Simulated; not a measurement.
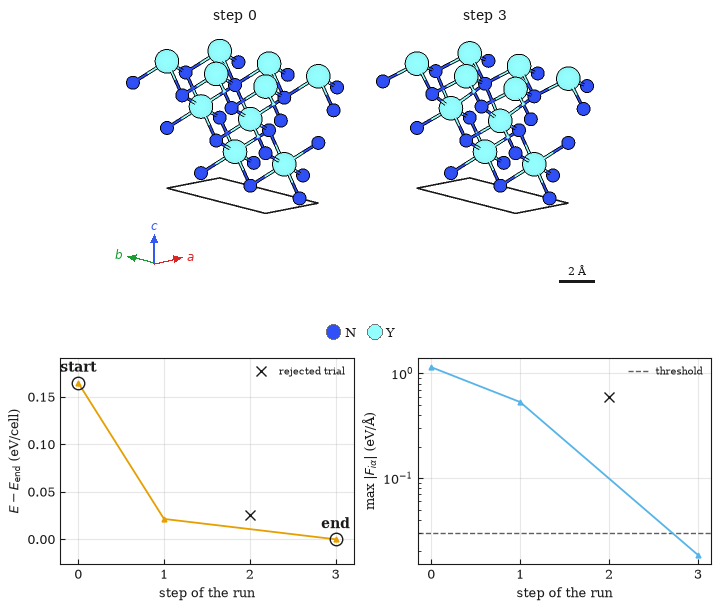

First and last geometry of a constrained relaxation of a slab of composition YN (cut from the Fm-3m phase), with the history of the run. A ball-and-stick model of the 1 × 2 repeat of the cell, outlined in the plane, without the vacuum, seen from a free direction.

Case: clean slab, lower half held. The slab is the (1 1 1) face of YN. 3 atoms are held fixed.

These are results of DFT PBEsol, scalar-relativistic, plane waves, PAW, not measurements.

The input:
```yaml
crystal:
  lattice:
    - [3.4339317263, 0.0, 0.0]
    - [-1.7169658631, 2.9738721098, 0.0]
    - [0.0, 0.0, 24.0094837841]
  atoms:
    - { symbol: "N", position: [0.3333333333, 0.6666666667, 0.3540267703] }
    - { symbol: "Y", position: [0.6666666667, 0.3333333333, 0.4124160622] }
    - { symbol: "N", position: [0.0, 0.0, 0.4708053541] }
    - { symbol: "Y", position: [0.3333333333, 0.6666666667, 0.5291946459] }
    - { symbol: "N", position: [0.6666666667, 0.3333333333, 0.5875839378] }
    - { symbol: "Y", position: [0.0, 0.0, 0.6459732297] }
basis:
  ecutwfc: 420
kpoints:
  mp_grid: { grid: [9, 9, 1] }
hamiltonian:
  xc: pbesol
scf:
  occupations: { method: gaussian, width: 0.05 }
output:
  forces: true
  eigenvalues: true
relax:
  adjacent_minimum: "off"
  f_tol: 0.03
  max_steps: 70
  constraints: [{ sites: [0, 1, 2] }]
efield:
  axis: 3
  dipole_correction: true
```

Q: Did the run converge, and what did it change?

A: It converged. The atom that moves furthest is Y6 (0.15 Å along the normal (−c)). By element the largest moves are Y 0.15 Å, N 0.09 Å. The lattice vectors keep their values. Near-neighbour distances that change, for instance: N5–Y6 2.428 → 2.301 Å, Y4–N5 2.428 → 2.546 Å, Y2–Y4 3.434 → 3.344 Å, N3–Y4 2.428 → 2.366 Å. Bond angles that change, for instance: Y4–N5–Y6 180.0° → 171.6°, Y6–N5–Y6 90.0° → 96.5°, N5–Y6–N5 90.0° → 96.5°. After 2 accepted moves (3 points after the start) the energy has fallen by 0.165 eV per cell of the calculation. Largest force component left free by the constraints: 1.1 eV/Å at the start, 0.018 eV/Å at the end. The line search rejected the trial step at point 2 of the run, counted from 0.

Time and hardware: a run of the PBEsol relaxation behind this (6 atoms in its input) took 44 s on one thread (processor not recorded). The program was a development build.
